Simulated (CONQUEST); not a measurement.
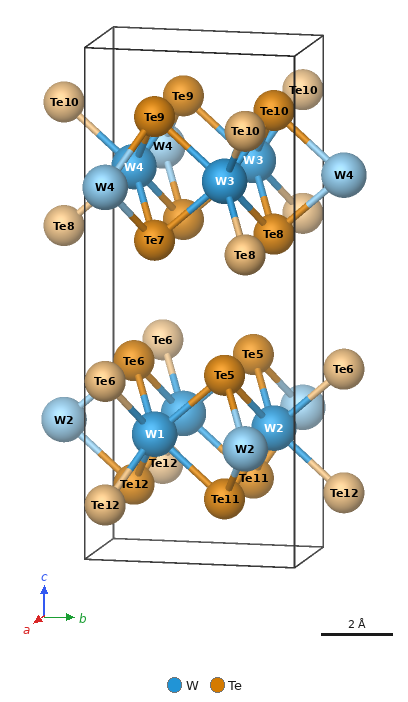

Figure 1. The structure as given in the input (ball-and-stick view of the cell of the calculation, seen slightly off an axis; neighbours outside the cell are drawn fainter; atoms are numbered from 1 in the order of the input).

Density-of-states run of WTe2

WTe2 (P6₃/mmc, 12 atoms in the cell), computed with Kohn-Sham DFT of a periodic cell, LDA, PseudoDojo NC LDA, no spin polarisation (CONQUEST 1.3).

The structure derives from a Materials Project entry. It belongs to a series of runs on one base structure; here: volume scaled by 0.96.

The program's output:
```
Simulation cell dimensions:     3.5134 A  x     6.0854 A  x    14.6466 A

      Atomic coordinates (A )
         Atom         X         Y         Z  Species
            1    0.0000    3.8333    6.9195        1
            2    3.3197    9.5831    6.9195        1
            3    0.0000    7.6665   20.7585        1
            4    3.3197    1.9166   20.7585        1
            5    0.0000    7.6665   10.2634        2
            6    3.3197    1.9166   10.2634        2
            7    0.0000    3.8333   17.4146        2
            8    3.3197    9.5831   17.4146        2
            9    0.0000    3.8333   24.1024        2
           10    3.3197    9.5831   24.1024        2
           11    0.0000    7.6665    3.5756        2
           12    3.3197    1.9166    3.5756        2

         Monkhorst-Pack mesh:   6 x   4 x   2 gamma-centred
        This calculation includes non-local pseudopotentials,
         with a maximum core radius of      7.87260436

    Job title: Te2W
    Job to be run: static calculation

    Ground state search:
      Support functions represented with PAO basis
      1:1 PAO to SF mapping
      Non-spin-polarised electrons
      Solving for the K matrix using diagonalisation
      Using order  1 Methfessel-Paxton smearing

    Integration grid size:     32 x   60 x  128

    Integration grid spacing:  0.110 A  x 0.101 A  x 0.114 A

    Number of species:  2
    --------------------------------------------------------
    |   #  mass (au)  Charge (e)  SF Rad (A )  NSF  Label  |
    --------------------------------------------------------
    |   1    183.850      14.000        4.348   10  W      |
    |   2    127.600      16.000        3.776    9  Te     |
    --------------------------------------------------------
          SCF tolerance:                 0.00000100
          SCF iterations:               100

    LibXC version:  6. 2. 2
    Using the LDA functional Slater exchange
    Using the LDA functional Perdew & Wang

           radial cut-off to be used is taken to be max PAO cut-off radius for this species:    7.872604

           greatest ang. mom. for making density from PAOs:  2

           radial cut-off to be used is taken to be max PAO cut-off radius for this species:    6.869827

           greatest ang. mom. for making density from PAOs:  2
    Minimum blocs/proc is     3840. Maximum blocs/proc is     3840
    set_atom_dens: In set_atomic_density, electrons :     184.000000000000
 matrix_size & matrix_size_padH =          112         112

    Screened ion int: energy:    -837.335338590475 Ha

    new_SC_potl: Starting.  Tolerance:  0.10000E-05

    PulayMixSC: Starting Pulay mixing, A_up =  0.300 A_dn =  0.300
    PulayMixSC: Spin non-polarised calculation.
    PulayMixSC: with Kerker preconditioning, q0 =  0.300
          Harris-Foulkes Energy            :     -1140.193898126482964 Ha
          GroundState Energy (kT --> 0)    :     -1140.193841106469790 Ha
          Free Energy (E-TS)               :     -1140.193812596462976 Ha
          DFT Total Energy                 :     -1140.087176163576714 Ha
          Total number of electrons        :       184.000000000000227
    PulayMixSC: Pulay iteration     1 residual:              0.77030E-03
          Harris-Foulkes Energy            :     -1140.177016505871052 Ha
          GroundState Energy (kT --> 0)    :     -1140.176977567450649 Ha
          Free Energy (E-TS)               :     -1140.176958098240448 Ha
          DFT Total Energy                 :     -1140.104210236206200 Ha
          Total number of electrons        :       184.000033479351771
    PulayMixSC: Pulay iteration     2 residual:              0.60633E-03
          Harris-Foulkes Energy            :     -1140.146908412087896 Ha
          GroundState Energy (kT --> 0)    :     -1140.146897893360347 Ha
          Free Energy (E-TS)               :     -1140.146892633996458 Ha
          DFT Total Energy                 :     -1140.093230670508547 Ha
          Total number of electrons        :       184.000123664542912
    PulayMixSC: Pulay iteration     3 residual:              0.27203E-03
          Harris-Foulkes Energy            :     -1140.131197235662057 Ha
          GroundState Energy (kT --> 0)    :     -1140.131193846943916 Ha
          Free Energy (E-TS)               :     -1140.131192152584845 Ha
          DFT Total Energy                 :     -1140.105191099143894 Ha
          Total number of electrons        :       184.000112730601614
    PulayMixSC: Pulay iteration     4 residual:              0.14806E-03
          Harris-Foulkes Energy            :     -1140.127777858381705 Ha
          GroundState Energy (kT --> 0)    :     -1140.127774335704316 Ha
          Free Energy (E-TS)               :     -1140.127772574365508 Ha
          DFT Total Energy                 :     -1140.116685920405644 Ha
          Total number of electrons        :       184.000088111387214
    PulayMixSC: Pulay iteration     5 residual:              0.13723E-03
          Harris-Foulkes Energy            :     -1140.123727509918808 Ha
          GroundState Energy (kT --> 0)    :     -1140.123724087814026 Ha
          Free Energy (E-TS)               :     -1140.123722376761634 Ha
          DFT Total Energy                 :     -1140.116482713656069 Ha
          Total number of electrons        :       184.000110318663076
    PulayMixSC: Pulay iteration     6 residual:              0.78969E-04
          Harris-Foulkes Energy            :     -1140.121152050511455 Ha
          GroundState Energy (kT --> 0)    :     -1140.121148647021073 Ha
          Free Energy (E-TS)               :     -1140.121146945275996 Ha
          DFT Total Energy                 :     -1140.117988479699306 Ha
          Total number of electrons        :       184.000103815566945
    PulayMixSC: Pulay iteration     7 residual:              0.56174E-04
          Harris-Foulkes Energy            :     -1140.120606591380692 Ha
          GroundState Energy (kT --> 0)    :     -1140.120603157091409 Ha
          Free Energy (E-TS)               :     -1140.120601439946768 Ha
          DFT Total Energy                 :     -1140.119134047374700 Ha
          Total number of electrons        :       184.000096785414712
    PulayMixSC: Pulay iteration     8 residual:              0.43242E-04
          Harris-Foulkes Energy            :     -1140.120027112998741 Ha
          GroundState Energy (kT --> 0)    :     -1140.120023648785946 Ha
          Free Energy (E-TS)               :     -1140.120021916679434 Ha
          DFT Total Energy                 :     -1140.119639966846080 Ha
          Total number of electrons        :       184.000107272011093
    PulayMixSC: Pulay iteration     9 residual:              0.25361E-04
          Harris-Foulkes Energy            :     -1140.119968589573546 Ha
          GroundState Energy (kT --> 0)    :     -1140.119965118751907 Ha
          Free Energy (E-TS)               :     -1140.119963383340973 Ha
          DFT Total Energy                 :     -1140.119687575594526 Ha
          Total number of electrons        :       184.000107208989647
    PulayMixSC: Pulay iteration    10 residual:              0.22143E-04
          Harris-Foulkes Energy            :     -1140.119826130840920 Ha
          GroundState Energy (kT --> 0)    :     -1140.119822650676042 Ha
          Free Energy (E-TS)               :     -1140.119820910593717 Ha
          DFT Total Energy                 :     -1140.119813064095069 Ha
          Total number of electrons        :       184.000106063972538
    PulayMixSC: Pulay iteration    11 residual:              0.70073E-05
          Harris-Foulkes Energy            :     -1140.119820089767927 Ha
          GroundState Energy (kT --> 0)    :     -1140.119816604674043 Ha
          Free Energy (E-TS)               :     -1140.119814862127214 Ha
          DFT Total Energy                 :     -1140.119819641817230 Ha
          Total number of electrons        :       184.000101095791791
    PulayMixSC: Pulay iteration    12 residual:              0.23255E-05
          Harris-Foulkes Energy            :     -1140.119820205798987 Ha
          GroundState Energy (kT --> 0)    :     -1140.119816717815411 Ha
          Free Energy (E-TS)               :     -1140.119814973823622 Ha
          DFT Total Energy                 :     -1140.119819878825183 Ha
          Total number of electrons        :       184.000101165762516
    PulayMixSC: Pulay iteration    13 residual:              0.20210E-05
          Harris-Foulkes Energy            :     -1140.119820274309177 Ha
          GroundState Energy (kT --> 0)    :     -1140.119816783061651 Ha
          Free Energy (E-TS)               :     -1140.119815037437775 Ha
          DFT Total Energy                 :     -1140.119819933589042 Ha
          Total number of electrons        :       184.000105030568449
    PulayMixSC: Pulay iteration    14 residual:              0.87215E-06
    PulayMixSC: Reached SCF tolerance of  0.87215E-06 after     14 iterations
      | Number of electrons      =       184.000105
      |* band energy as 2Tr[K.H] =      -208.339791870644973 Ha
      |  screened ion-ion energy =      -837.335338590475430 Ha
      |  Ha correction           =        -0.697808036706483 Ha
      |  XC correction           =       -93.746716664365195 Ha
      | GS Energy with kT -> 0   =     -1140.119816783061651 Ha
      | Free Energy as E-TS      =     -1140.119815037437775 Ha
      |* Harris-Foulkes energy   =     -1140.119820274309177 Ha
      |* DFT total energy        =     -1140.119819933589042 Ha
      |  estimated accuracy      =        -0.000000340720135 Ha
    get_E_and_F: Change in energy during last step of electronic optimisation: -0.68510E-07

    BIBLIOGRAPHY: Please consider citing the following references in the conquest.bib file

    CONQUEST:         Bowler2002pt, Miyazaki2004, Nakata2020
    Basis:            Bowler2019
    DM:               Bowler:2006xr
    Pseudopotentials: Hamann2013, Bowler2019
    XC references from LibXC:
      P. A. M. Dirac.,  Math. Proc. Cambridge Philos. Soc. 26, 376 (1930)
```

File coords.dat:
```
    3.5134117380     0.0000000000     0.0000000000
    0.0000000000     6.0854076390     0.0000000000
    0.0000000000     0.0000000000    14.6465629170
12
  0.0000000000   2.0284692110   3.6616407293 1 T T T
  1.7567058690   5.0711730305   3.6616407293 1 T T T
  0.0000000000   4.0569384280  10.9849221878 1 T T T
  1.7567058690   1.0142346085  10.9849221878 1 T T T
  0.0000000000   4.0569384280   5.4311666927 2 T T T
  1.7567058690   1.0142346085   5.4311666927 2 T T T
  0.0000000000   2.0284692110   9.2153962243 2 T T T
  1.7567058690   5.0711730305   9.2153962243 2 T T T
  0.0000000000   2.0284692110  12.7544481512 2 T T T
  1.7567058690   5.0711730305  12.7544481512 2 T T T
  0.0000000000   4.0569384280   1.8921147658 2 T T T
  1.7567058690   1.0142346085   1.8921147658 2 T T T
```

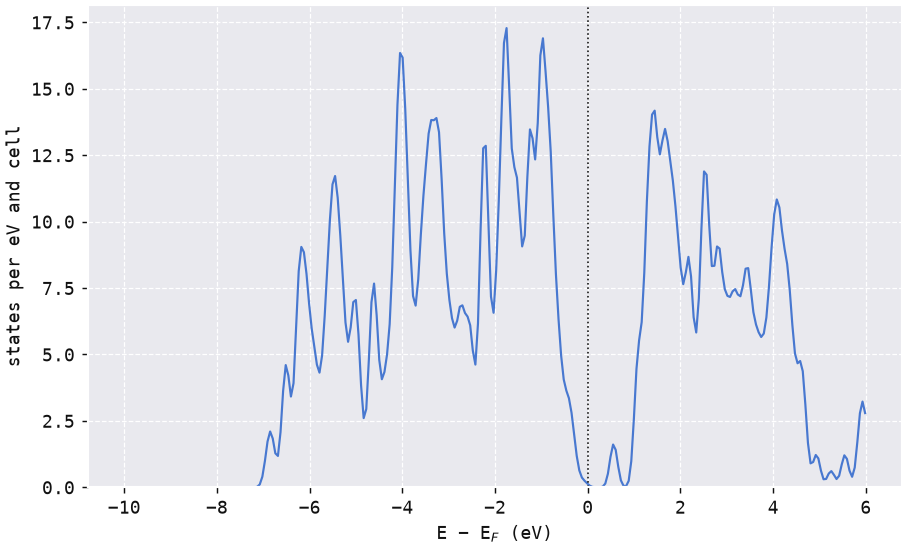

Figure 2. Density of states from the levels on the mesh of the run, whose fine structure reflects that mesh, with energies from the Fermi level of the run. At the top of the window the curve may fall because the computed bands end.

The run was set up as follows.

Input file:
```
IO.Title Te2W
IO.Coordinates coords.dat
IO.FractionalAtomicCoords F
IO.Iprint 2
IO.Iprint_init 1
General.NumberOfSpecies 2
General.PseudopotentialType hamann
General.DistanceUnits A
AtomMove.TypeOfRun static
AtomMove.FullStress T
Grid.GridCutoff 100
DM.SolutionMethod diagon
Diag.MPMesh T
Diag.GammaCentred T
Diag.MPMeshX 6
Diag.MPMeshY 4
Diag.MPMeshZ 2
Diag.kT 0.00367493
minE.SCTolerance 1e-6
Diag.SmearingType 1
Diag.MPOrder 1
SC.MaxIters 100
IO.AtomChargeOutput T
SC.KerkerPreCondition T
SC.KerkerFactor 0.3
SC.LinearMixingFactor 0.3
IO.writeDOS T
IO.write_proj_DOS T
IO.DumpChargeDensity T
IO.DumpTotPot T
%block ChemicalSpeciesLabel
1 183.850 W
2 127.600 Te
%endblock
```

Run as:
```bash
Conquest, then PostProcessCQ with the Process lines added to Conquest_input
```

Key numbers:

- outcome: converged
- space group (tolerance 0.01 Å): P6₃/mmc (194)
- electrons treated: 184
- free energy: −31024.2407 eV
- Fermi energy of the self-consistent step: −4.722 eV
- gap on the k-point mesh: 0.64 eV
- hardware: 1 thread of Intel Xeon @ 2.50GHz (Skylake/Cascade Lake), 16 GiB of memory available, shared host
- wall time: 70 s
- peak memory: 0.76 GiB

Points of doubt noted for this run: output prints bohr positions as angstrom; small atomic basis. Spin–orbit coupling is left out, which matters for W.
